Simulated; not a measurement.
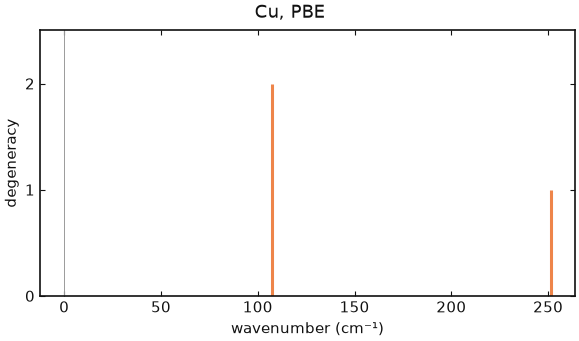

The plot gives the computed zone-centre optical phonon frequencies (the three acoustic modes are left out) for Cu, space group P6_3/mmc (No. 194).

The given structure:
```yaml
crystal:
  lattice:
    - [2.54723, 0.00000, 0.00000]
    - [-1.27361, 2.20596, 0.00000]
    - [0.00000, 0.00000, 4.17814]
  atoms:
    - { symbol: Cu, position: [0.33333, 0.66667, 0.25000] }
    - { symbol: Cu, position: [0.66667, 0.33333, 0.75000] }
```

Computed with an electronic-structure code: harmonic phonon frequencies at the zone centre with atoms at rest in the given cell, without the long-range term of polar modes, the three translations left out, imaginary frequencies are negative; plane waves with PAW datasets, Γ-centred k mesh. Level: PBE, no spin polarisation.

wave cutoff 420 eV; k mesh 18×18×10; occupations Fermi–Dirac; smearing width 0.15 eV; volume relative to the relaxed cell 0.98; phonon method linear response.

What do the frequencies say about stability?

No frequency is imaginary, so the structure is stable to these displacements (zone-boundary modes weren't tested here).

Where does the highest mode lie?

The highest mode lies at 251.4 cm⁻¹.

Limits of the calculation: metal sensitive to the k mesh.

The computed values:

```
frequency (cm⁻¹)
           107.5
           107.5
           251.4
```

The PBE phonon run behind this took 55 s of wall time on one thread of AMD EPYC 7R43 (Zen 3), with a peak memory of 1.2 GiB. The command was `dft run input.yaml --threads 1 --pin off --max-ram 3072MiB --backend cpu --events-out ev --progress --plain --runs-dir out`. The host was shared with other jobs. The program was a development build.
